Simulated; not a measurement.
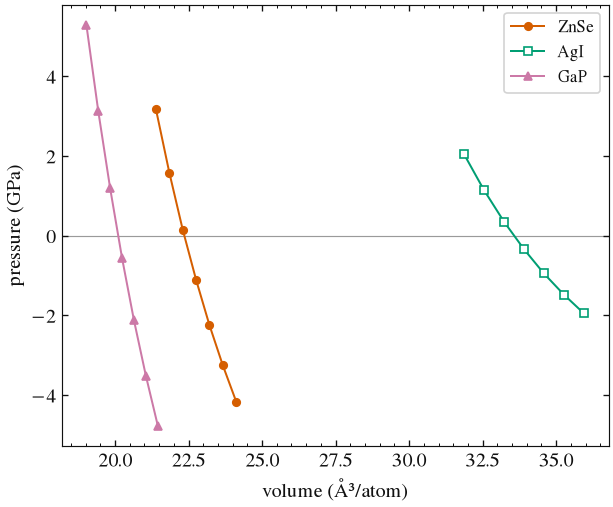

The figure shows the pressure against volume, with one curve for each compound, for AgI, GaP and ZnSe (all in space group F-43m (No. 216)).

How it was computed, with an electronic-structure code: all-electron LAPW DFT, no spin polarisation; energies at scaled volumes of the given cell, shape and fractions fixed, counted from the fit's minimum, third-order Birch-Murnaghan fit. Level: PBEsol.

- occupations: Fermi–Dirac
- smearing width: 0.05 eV
- potentials: all electron LAPW, scalar relativistic

Settings that differ: ZnSe: k mesh 8×8×8; AgI: k mesh 7×7×7; GaP: k mesh 8×8×8.

Order the curves by fitted equilibrium volume, smallest first.

GaP 20.102, ZnSe 22.352, AgI 33.557 Å³/atom.

Order the curves by fitted bulk modulus, smallest first.

AgI 34.3, ZnSe 65.1, GaP 85.0 GPa.

Run times: 3 timed runs behind this (PBEsol equation of state; inputs of 2 atoms) took 79 s to 3 min of wall time each, on one thread of various Arm Neoverse and Intel Xeon processors. The hosts were shared, and the program was a development build.
